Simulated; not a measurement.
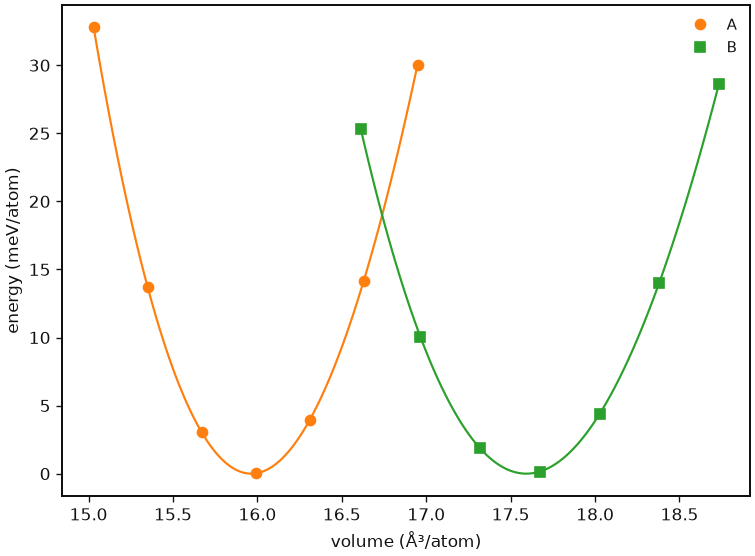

The figure compares two calculations of the energy against volume, each curve from its own zero. The first is for TiMo, space group Cmmm (No. 65).

The cell holds 2 atoms.

How it was computed, with an electronic-structure code: plane-wave DFT, no spin polarisation; energies at scaled volumes of the given cell, shape and fractions fixed, counted from the fit's minimum, third-order Birch-Murnaghan fit. Level: PBE.

k mesh 10×10×6; occupations Fermi–Dirac; smearing width 0.05 eV; potentials built-in PAW; wave cutoff 420 eV; density cutoff 1680 eV.

In the second, Mo is replaced by Nb on all its sites, which gives TiNb in the same structure.

Question: Which of A and B is the second calculation, and what did the change do?

Answer: B. The equilibrium volume rises from 15.96 to 17.59 Å³/atom (+10 %) and the bulk modulus falls from 175 to 136 GPa (−22 %).

For both, limits of the calculation: the atomic fractions, and in a volume scan the shape, are frozen while scaling, which makes layered, chain and framework solids too stiff.

V0 and the bulk modulus come from third-order Birch–Murnaghan fits.

Cost: of two timed runs behind this (PBE equation of state; inputs of 2 atoms), the shorter took 20 s of wall time and the longer 24 s, on one thread of Intel Xeon at 2.3 GHz. The hosts were shared, and the program was a development build.
